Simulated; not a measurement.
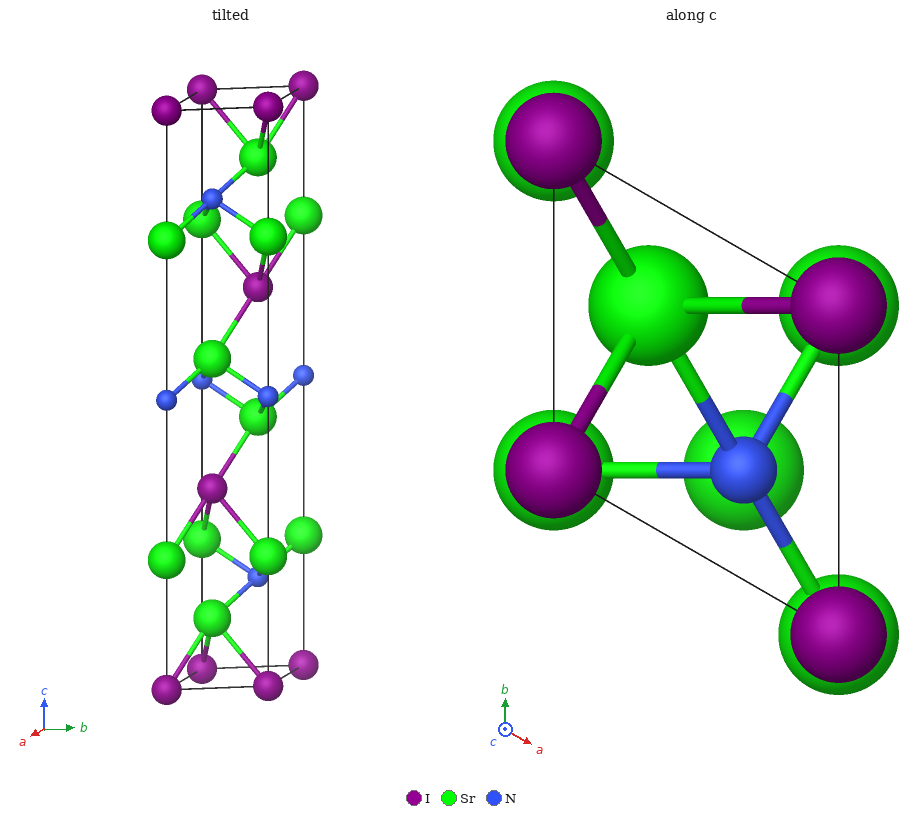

This ball-and-stick model is shown slightly off an axis and along the c axis. Thin lines show the conventional unit cell, with boundary atoms drawn in all their periodic places. Cell: a = 3.97 Å, b = 3.97 Å, c = 22.83 Å, α = 90.00°, β = 90.00°, γ = 120.00°.

The geometry is that of a measured structure from the Crystallography Open Database, scaled to 97.1 % of the listed volume, without relaxation. The program was used for an electronic-structure calculation on it.

Explain the picture.

Answer. It has the composition Sr2IN. The space group is R-3m (No. 166); the lattice is rhombohedral (trigonal R). There are 12 atoms in the cell: 6 Sr, 3 I, 3 N. Each I atom has six Sr at about 3.4 Å around it. About every Sr there are three N and three I in a distorted octahedral arrangement (about 2.6 Å to N, 3.4 Å to I). The N atoms are each bonded to six Sr in a distorted octahedral arrangement at about 2.6 Å. The bonds build a three-dimensional framework.

The numbers come from DFT, PAW plane waves, r2SCAN, using a kinetic-energy cutoff of 500 eV, k-points about 0.24 Å⁻¹ apart, Fermi-Dirac smearing of 0.035 eV, no spin polarisation.

Is the electronic structure metallic or gapped?

Answer. A semiconductor at this level, with a gap of 2.17 eV on the k-mesh.

What charge does Bader's analysis assign to each element?

Answer. Sr +1.41 e; I -0.82 e; N -2.01 e.

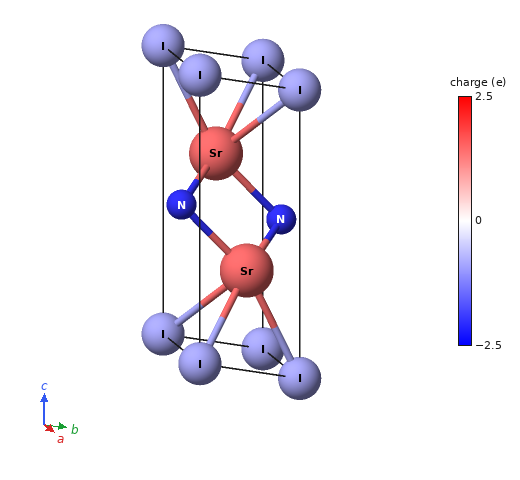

The atoms coloured by those charges. The run's cell of 4 atoms is drawn, so axes and origin can differ from the first picture.

Is this an equilibrium geometry for the method given?

Answer. No. The largest force is 0.07 eV/Å, on Sr. The pressure is 2.1 GPa, so the cell would expand.

Cost: the run behind this (4 atoms in its input) needed 48 s on one thread (processor not recorded). The program was a development build.
